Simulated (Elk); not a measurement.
The structure in question:

```
Gd Al
1.0
     3.62796   -0.01814   -0.01814
    -0.01814    3.62796   -0.01814
    -0.01814   -0.01814    3.62796
Gd Al
1 1
Direct
  0.00000 0.00000 0.00000
  0.50000 0.50000 0.50000
```

Q: Work out the structure from the coordinates.

A: The solid is GdAl. Strictly the space group is R-3m (No. 166, within 0.01 Å). It is a distorted form of a primitive cubic structure, space group Pm-3m (No. 221) within 0.25 Å: caesium chloride (CsCl, B2) type. It has 2 atoms to the cell (1 Gd, 1 Al). About every Gd there are eight Al in a cubic arrangement at 3.11 to 3.15 Å. The neighbours of Al are eight Gd in a cubic arrangement at 3.11 to 3.15 Å. The bonds build a three-dimensional framework.

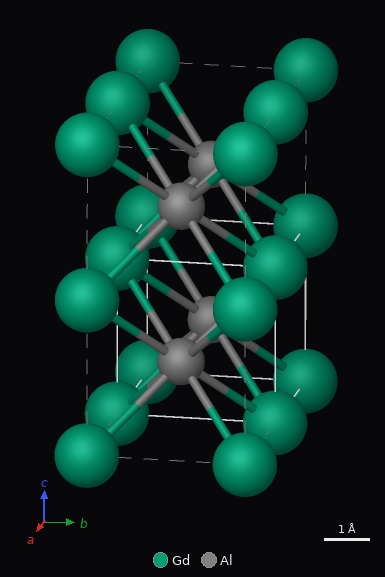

The figure gives a ball-and-stick picture of the atoms, viewed slightly off an axis. The unit cell (solid box) is repeated to 2×1×2 cells. Colours: gadolinium teal, aluminium grey.

The starting point was a structure listed in the Materials Project. The cell was then strained or its atoms displaced on purpose. An electronic-structure calculation with Elk was run on it.

The Elk run behind this (2 atoms in its input) took 2.5 min on one thread (processor not recorded).
